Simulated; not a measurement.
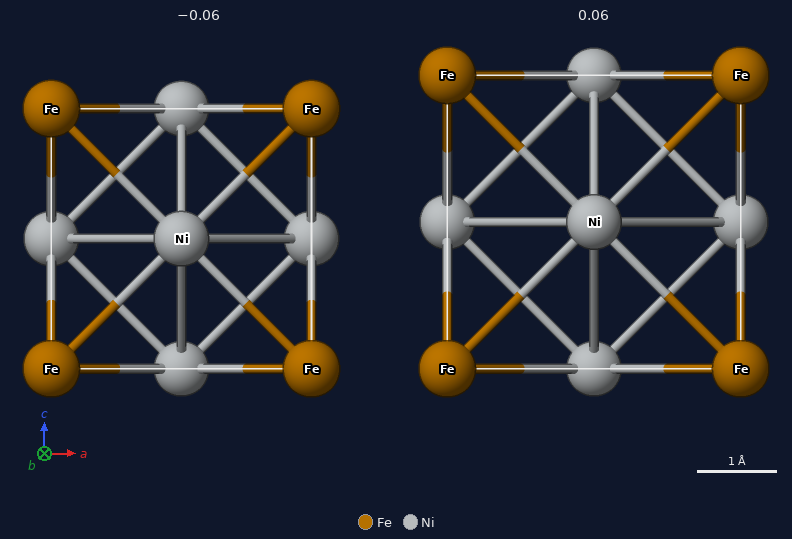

Crystalline FeNi₃ (set up in Pm-3m), under equal strain along all axes (cell held, atoms fixed by symmetry), with energies (extrapolated to zero smearing) counted from the relaxed crystal, which is the row at zero. The picture shows the first and the last member. Style: ball-and-stick. Shown: the cell of the calculation, along the b axis.

Computed with an electronic-structure code: DFT PBE, scalar-relativistic, plane waves, PAW. (plane-wave cutoff 420 eV; k-point mesh 12 × 12 × 12; occupations gaussian; smearing width 0.1 eV; collinear spin)

| strain | energy (meV/atom) | a (Å) |
| --- | --- | --- |
| −0.06 | 280.69 | 3.331 |
| −0.04 | 115.09 | 3.402 |
| −0.02 | ? | ? |
| 0.0 | 0.00 | 3.544 |
| 0.02 | 23.03 | 3.615 |
| 0.04 | 84.48 | 3.685 |
| 0.06 | 175.74 | 3.756 |

**Fill in the missing row.**

A parabola through three neighbouring rows (−0.06, −0.04, 0.0) gives, with Lagrange weights, (−0.3333)(280.69) + (1.0000)(115.09) + (0.3333)(0.00) = 21.54 meV/atom. The calculation gives 26.48 meV/atom (a = 3.473 Å). The estimate is 4.94 meV/atom too low. From the first member to the last: Fe–Ni 2.355 → 2.656 Å, Ni–Ni 2.355 → 2.656 Å.

The whole series:

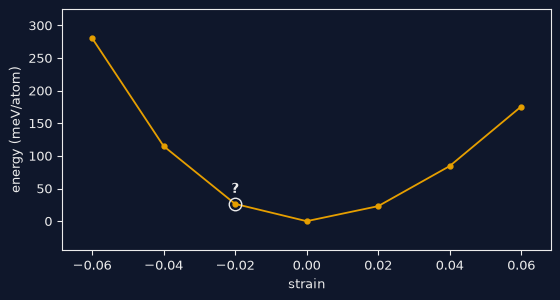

The cells carry a magnetic moment (4.7 to 5.3 μB per cell, summed over the sites, first to last member); only the order that this cell allows was tried.

Run times: 7 of the runs behind this (PBE single point; inputs of 4 atoms) took 26 to 37 s of wall time each (median 30 s), on one thread (processor not recorded). The program was a development build.
